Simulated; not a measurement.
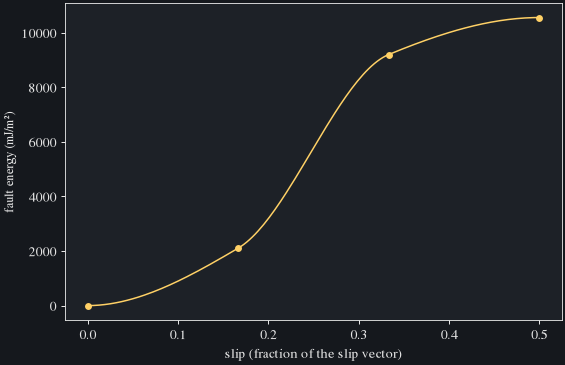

The picture above shows the fault energy against slip.

Method: rigid slide of a crystal across a plane by tilting cell vector c, one fault a cell, unrelaxed, by plane-wave density functional theory with PAW datasets, free energies less that of the undisturbed cell, pressure positive in compression; scalar-relativistic. Level: r2SCAN, no spin polarisation.

Q: For which of these solids was it computed?
A. BAs, F-43m (No. 216), 13.7 Å³/atom
B. HfO₂, Fm-3m (No. 225), 10.8 Å³/atom
C. Ge, R-3 (No. 148), 20.9 Å³/atom

A: C, Ge: fault energy from 0.0 mJ/m² to 10557.7 mJ/m². The others give: BAs, fault energy from 0.0 mJ/m² to 4662.3 mJ/m²; HfO₂, fault energy from 0.0 mJ/m² to 31484.1 mJ/m².

For BAs, limits of the calculation: gap closes along the scan on a mesh chosen for the insulator; odd k mesh can miss points on the zone edge.

For Ge, limits of the calculation: atoms far too close at some points of the scan.

For HfO₂, limits of the calculation: atoms far too close at some points of the scan; odd k mesh can miss points on the zone edge.

Time and hardware: 22 of the runs behind this (r2SCAN single point; inputs of 6 to 16 atoms) needed 9.7 s to 6.6 min of wall time each (median 35 s), on 2 threads of various AMD EPYC, Arm Neoverse and Intel Xeon processors. The hosts were shared with other jobs. The program was a development build.
